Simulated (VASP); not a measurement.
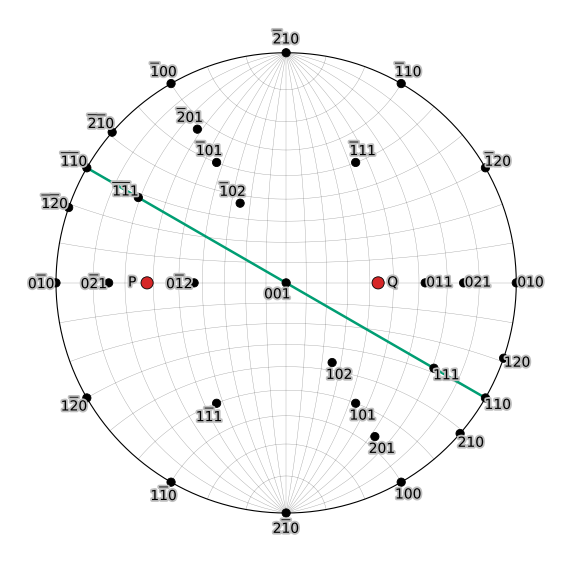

For GaP, the end point of a relaxation with VASP Kohn-Sham DFT of a periodic cell, PBE, VASP PAW PBE potentials, gw, light (VASP): stereographic projection of plane normals (upper hemisphere) centred on (0 0 1). All values are computed from the atomic coordinates in the standard setting (tolerance 0.002 Å).

a = 3.877 Å, b = 3.877 Å, c = 6.391 Å, α = 90.00°, β = 90.00°, γ = 120.00°.

Q: Index the poles marked P, Q.

A: P is (0 −1 1), in four indices (0 −1 1 1), 62.3° from the centre; Q is (0 1 2), in four indices (0 1 −1 2), 43.6° from the centre.

Q: Which zone does the coloured great circle trace?

A: The zone [1 −1 0]: its poles satisfy h − k = 0.

Q: What is the angle between the normals of (0 −1 1) and (1 0 0), and what are their d_hkl = 1/|g|?

A: 116.3°; d = 2.972 Å and 3.358 Å.

Cost: the PBE cell relaxation behind this (4 atoms in its input) took 83 s of wall time on one MPI rank of Intel Xeon Platinum 8559C (Emerald Rapids). Launch command: `mpirun -np 1 vasp_std > vasp.out`. The host was shared with other jobs.
